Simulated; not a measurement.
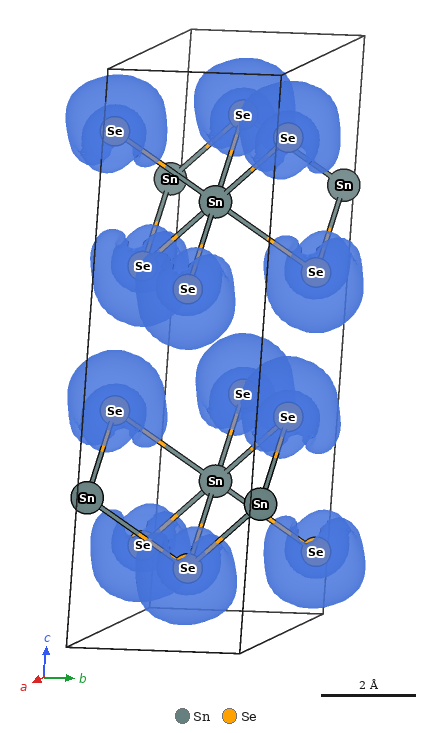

Figure 1: SnSe₂. Isosurface of the electron localisation function at 0.75 (blue), seen slightly off an axis. Core shells and regions of very low density are left out. Sticks mark near contacts.

Space group C2/m; not relaxed (largest force 0.4 eV/Å).

Level of theory: DFT PBE+D3(BJ), scalar-relativistic, plane waves, PAW.

In a PAW calculation such maps are meaningful between the atoms, not at the nuclei.

Input file:

```
crystal:
  lattice:
    - [-3.8390485956, 0.0, 0.0]
    - [-1.9195242978, -3.3247136102, 0.0]
    - [-0.9597621489, -1.6623568051, 12.023262221]
  atoms:
    - { symbol: Sn, position: [0.0, -0.375, 0.75] }
    - { symbol: Sn, position: [0.0, -0.125, 0.25] }
    - { symbol: Se, position: [0.3333333333, -0.1079549157, 0.882576498] }
    - { symbol: Se, position: [0.3333333333, 0.1420450843, 0.382576498] }
    - { symbol: Se, position: [0.6666666667, 0.6079549157, 0.117423502] }
    - { symbol: Se, position: [0.6666666667, 0.3579549157, 0.617423502] }
basis:
  ecutwfc: 420
kpoints:
  mp_grid: { grid: [10, 10, 3] }
hamiltonian:
  xc: pbe
  dispersion: d3bj
scf:
  occupations: { method: gaussian, width: 0.03 }
output:
  forces: true
  stress: true
  eigenvalues: true
  write_density: true
  write_potential: true
  elf: true
  volumetric_format: npy
```

Launched as:

```sh
dft run input.yaml --threads 2 --pin off --max-ram 5120MiB --backend cpu --events-out ev --progress --plain --runs-dir out
```

Below, planes, directions and counts refer to the conventional cell (a = 6.65 Å, b = 3.84 Å, c = 12.47 Å, α = 90.00°, β = 105.46°, γ = 90.00°).

> Describe the localisation domains.

At this value the surface marks out eight regions wrapped around Se (the valence shell of each), counted in one cell of 12 atoms. Regions shared between cells count once.

Values along some short contacts:
Sn–Se (2.73 Å): the ELF is about 0.60 at the midpoint.

Cost: the PBE+D3(BJ) single point behind this (6 atoms in its input) took 47 s (wall time) on 2 threads of Intel Xeon Platinum 8259CL (Skylake/Cascade Lake), with a peak memory of 1.1 GiB. The host was shared, so the time is rough. The program was a development build.
